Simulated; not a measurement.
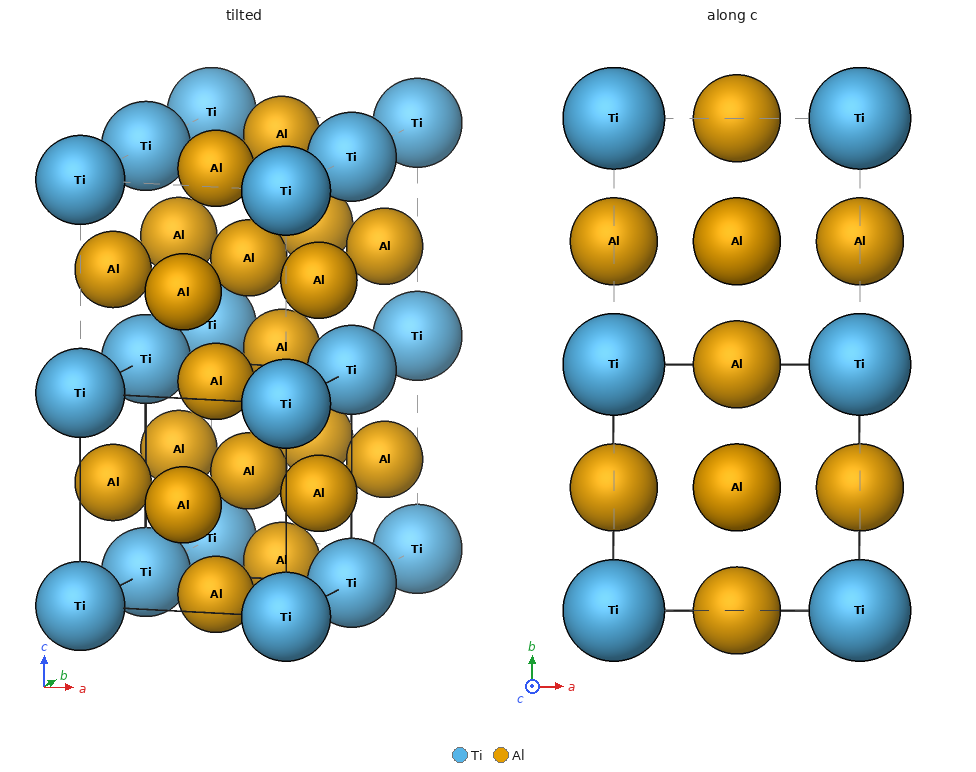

The figure gives a spheres-only picture of the atoms, viewed slightly off an axis and along the c axis. Solid lines give the conventional unit cell, repeated here 1×2×2 times.

TiAl₃, space group Pm-3m (No. 221), a = 3.97 Å, b = 3.97 Å, c = 3.97 Å, α = 90.00°, β = 90.00°, γ = 90.00°.

Setup: DFT PBEsol, scalar-relativistic, plane waves, PAW; a basis cut at 420 eV, 10×10×10 k-points, Gaussian smearing of 0.1 eV, no spin polarisation.

**Is the electronic structure metallic or gapped?**

No gap: in this calculation bands cross the Fermi level.

**How far is the cell from zero pressure?**

The computed pressure is -1.4 GPa (stretched: it would shrink).

Starting structure: a structure listed in the Materials Project. The cell was then strained or its atoms displaced on purpose. The program was used for an electronic-structure calculation on it.

Time and hardware: the PBEsol single point behind this (4 atoms in its input) needed 6.2 s of wall time on one thread (processor not recorded). The program was a development build.
